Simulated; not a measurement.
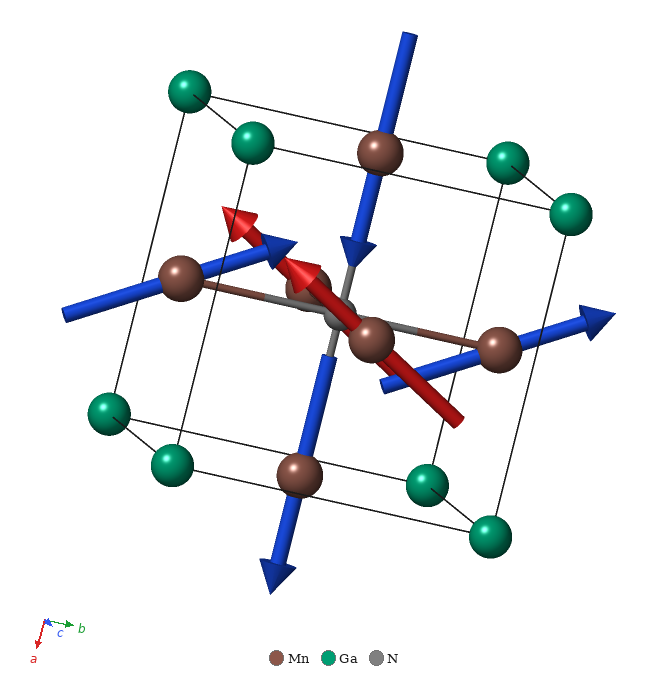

This ball-and-stick model is shown from a general direction. Thin lines show the simulation cell, with boundary atoms drawn in all their periodic places. Arrows are the site magnetic moments above 0.25 μB (those induced on non-metal atoms are left out); longer means larger, in their computed directions (spin part only); red points roughly along the largest moment (counted as +), blue roughly against it and purple across it. The run used spinors without spin-orbit coupling, so the overall direction is arbitrary.

This is the state reached for Mn3GaN. Calculation details: DFT, PAW plane waves, PBE; a basis cut at 420 eV, k-grid 6×6×6, Fermi-Dirac smearing of 0.1 eV, spinor wavefunctions.

Q: What order do the moments form, and how large are they?

A: Non-collinear with no net moment (within this cell). Site moments: 3 Mn 2.5 μB. The net spin moment of the whole cell is 0.0 μB.

The structure was taken from a structure as deposited in the Crystallography Open Database, scaled to 104.2 % of the listed volume. The atoms were relaxed in a fixed cell with DFT, PAW plane waves, PBE.

At this level of theory the cell isn't at rest (stretched, at -9 GPa), so its distances can differ from those at equilibrium, the more so the softer the solid, and its magnetic state may change on relaxation.

Run time: the run behind this (5 atoms in its input) took 86 s of wall time on 2 threads of Arm Neoverse V2. Command: `dft run input.yaml --threads 2 --pin off --max-ram 3584MiB --backend cpu --events-out ev --progress --plain --runs-dir out`. The host was shared, and the program was a development build.
